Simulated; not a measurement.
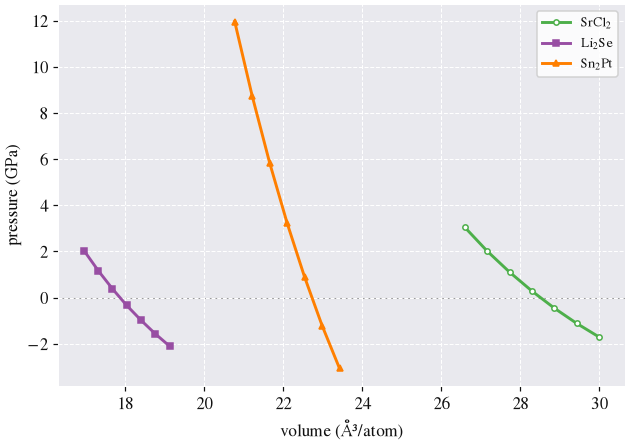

How it was computed, with an electronic-structure code: all-electron LAPW DFT, no spin polarisation; energies at scaled volumes of the given cell, shape and fractions fixed, counted from the fit's minimum, third-order Birch-Murnaghan fit. Level: r2SCAN.

occupations Fermi–Dirac; smearing width 0.05 eV; potentials all electron LAPW, scalar relativistic.

Caption: Pressure against volume, with one curve for each compound, for Li₂Se, Sn₂Pt and SrCl₂ (all in space group Fm-3m (No. 225)).

Settings that differ: SrCl2: k mesh 7×7×7; Li2Se: k mesh 8×8×8; Sn2Pt: k mesh 7×7×7.

The fitted equilibrium volumes, smallest first, are Li₂Se 17.865, Sn₂Pt 22.725, SrCl₂ 28.506 Å³/atom. The fitted bulk moduli, smallest first, are Li₂Se 35.2, SrCl₂ 37.5, Sn₂Pt 108.9 GPa. For SrCl₂, the pressure falls from 3.04 GPa at volume 26.60 Å³/atom to −1.71 GPa at 30.00 Å³/atom, and changes sign near 28.51 Å³/atom. For Li₂Se, the pressure falls from 2.04 GPa at volume 16.96 Å³/atom to −2.10 GPa at 19.13 Å³/atom, and changes sign near 17.87 Å³/atom. For Sn₂Pt, the pressure falls from 11.96 GPa at volume 20.78 Å³/atom to −3.07 GPa at 23.43 Å³/atom, and changes sign near 22.73 Å³/atom.

Keep in mind: spin-orbit coupling left out, heavy elements (Sn2Pt).

Timing: 3 timed runs behind this (r2SCAN equation of state; inputs of 3 atoms) took 20 to 63 s of wall time each, on 2 threads of various AMD EPYC, Arm Neoverse and Intel Xeon processors. The hosts were shared with other jobs. The program was a development build.
